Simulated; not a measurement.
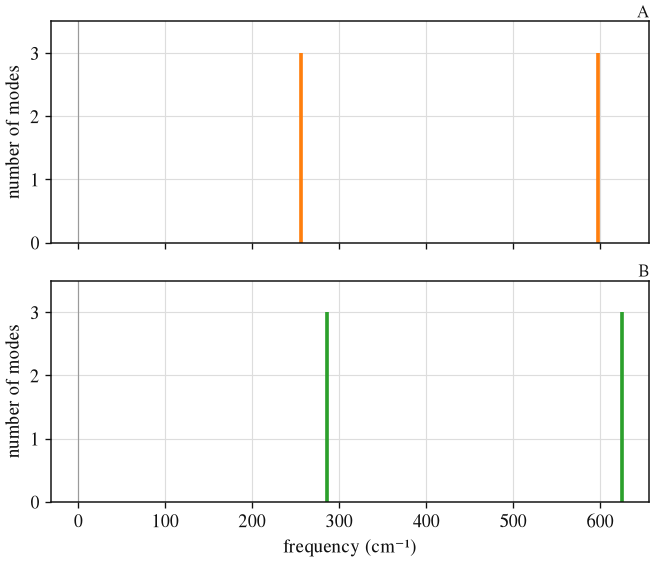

The figure compares two calculations of the zone-centre optical phonon frequencies (the three acoustic modes are left out). The first is for HfO₂, space group Fm-3m (No. 225).

Structure:
```yaml
crystal:
  lattice:
    - [0.00000, 2.47947, 2.47947]
    - [2.47947, 0.00000, 2.47947]
    - [2.47947, 2.47947, 0.00000]
  atoms:
    - { symbol: Hf, position: [0.00000, 0.00000, 0.00000] }
    - { symbol: O, position: [0.25000, 0.25000, 0.25000] }
    - { symbol: O, position: [0.75000, 0.75000, 0.75000] }
```

Method: harmonic phonon frequencies at the zone centre with atoms at rest in the given cell, without the long-range term of polar modes, the three translations left out, imaginary frequencies are negative; plane waves with PAW datasets, Γ-centred k mesh. Level: PBEsol, no spin polarisation.

- wave cutoff: 420 eV
- k mesh: 8×8×8
- occupations: fixed
- pressure: 15 GPa
- phonon method: linear response

In the second, the cell is expanded by 3.1 % in volume, to 10.48 Å³/atom.

Which of A and B is the second calculation, and what did the change do?

Answer. A. The highest mode falls from 625.8 to 597.9 cm⁻¹ (−4.5 %) and the lowest optical mode falls from 287.0 to 256.5 cm⁻¹ (−11 %). The shift of the highest mode amounts to a Grüneisen parameter of 1.49.

Two timed runs behind this (PBEsol phonon) needed 38 s of wall time each, on one thread of Arm Neoverse V1. Launch command: `dft run input.yaml --threads 1 --pin off --max-ram 3072MiB --backend cpu --events-out ev --progress --plain --runs-dir out`. The hosts were shared, so the times are rough. The program was a development build.
